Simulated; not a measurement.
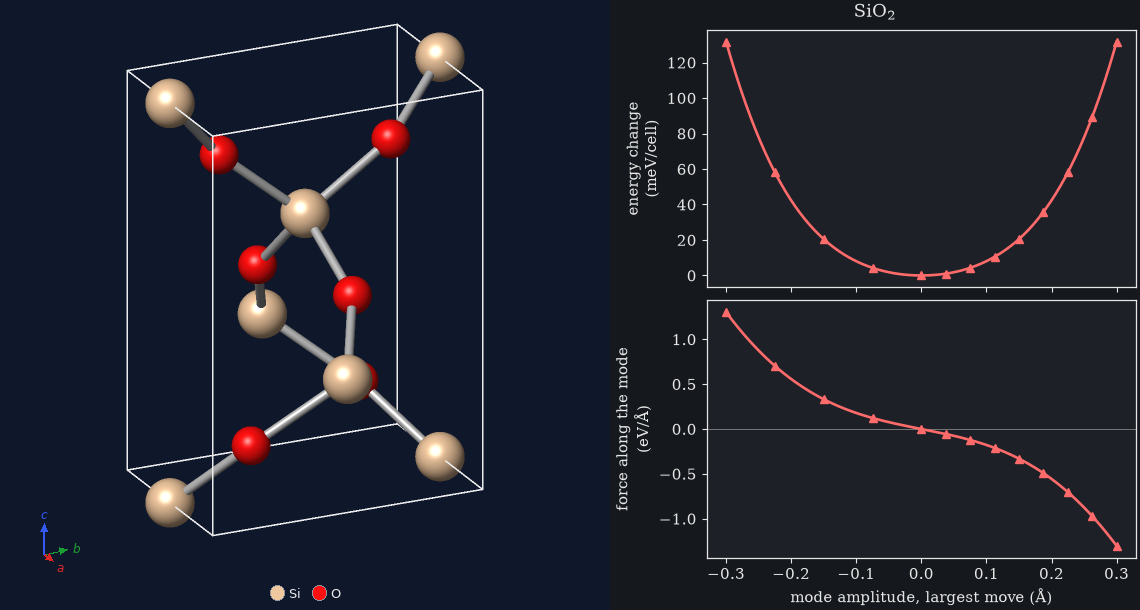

Plotted: energy change and force along the mode against mode amplitude for SiO₂, space group P6_422 (No. 181). The cell is drawn beside the plot.

Structure:
```
CELL_PARAMETERS angstrom
5.05968 0.00000 0.00000
-2.52984 4.38181 0.00000
0.00000 0.00000 5.54109
ATOMIC_POSITIONS crystal
Si 0.00000 0.50000 0.33333
Si 0.50000 0.50000 0.66667
Si 0.50000 0.00000 0.00000
O 0.58350 0.79175 0.83333
O 0.79175 0.58350 0.50000
O 0.79175 0.20825 0.16667
O 0.41650 0.20825 0.83333
O 0.20825 0.41650 0.50000
O 0.20825 0.79175 0.16667
```

Displacement pattern for amplitude 1 (x, y, z for each atom, in the order of the cell):
```tsv
atom	x	y	z
Si1	0.10	0.17	0.00
Si2	0.09	-0.18	0.00
Si3	-0.21	0.01	0.00
O4	-0.33	-0.51	0.36
O5	0.62	-0.03	0.78
O6	-0.27	0.55	-0.43
O7	-0.33	-0.51	-0.36
O8	0.62	-0.03	-0.78
O9	-0.27	0.55	0.43
```

Method: a normal mode of the cell frozen into a crystal at growing amplitude, by plane-wave density functional theory with PAW datasets, free energies less that of the undisturbed cell; scalar-relativistic. Level: r2SCAN, no spin polarisation.

| setting | value |
| --- | --- |
| wave cutoff | 500 eV |
| k mesh | 6×6×4 |
| occupations | Gaussian |
| smearing width | 0.05 eV |
| k shift | (0, 0, 0) (mesh steps) |
| start | relaxed |

The points at mode amplitude −0.225, −0.075, 0.15 and 0.3 follow from computed ones by symmetry.

> Is the given structure stable along this path?

Yes: the energy rises on both sides of the starting structure, which is therefore a minimum along this path.

> What does the force along the mode do across the range?

It falls from 1.30 eV/Å at mode amplitude −0.3000 Å to −1.30 eV/Å at 0.3000 Å, and changes sign near 0.000 Å.

Cost: 9 of the runs behind this (r2SCAN single point; inputs of 9 atoms) took 4.7 to 17 s of wall time each (median 13 s), on 2 threads of Intel Xeon 6975P-C (Granite Rapids). Launch command: `dft run input.yaml --threads 2 --pin off --max-ram 5120MiB --backend cpu --events-out ev --progress --plain --runs-dir out`. The hosts were shared with other jobs. The program was a development build.
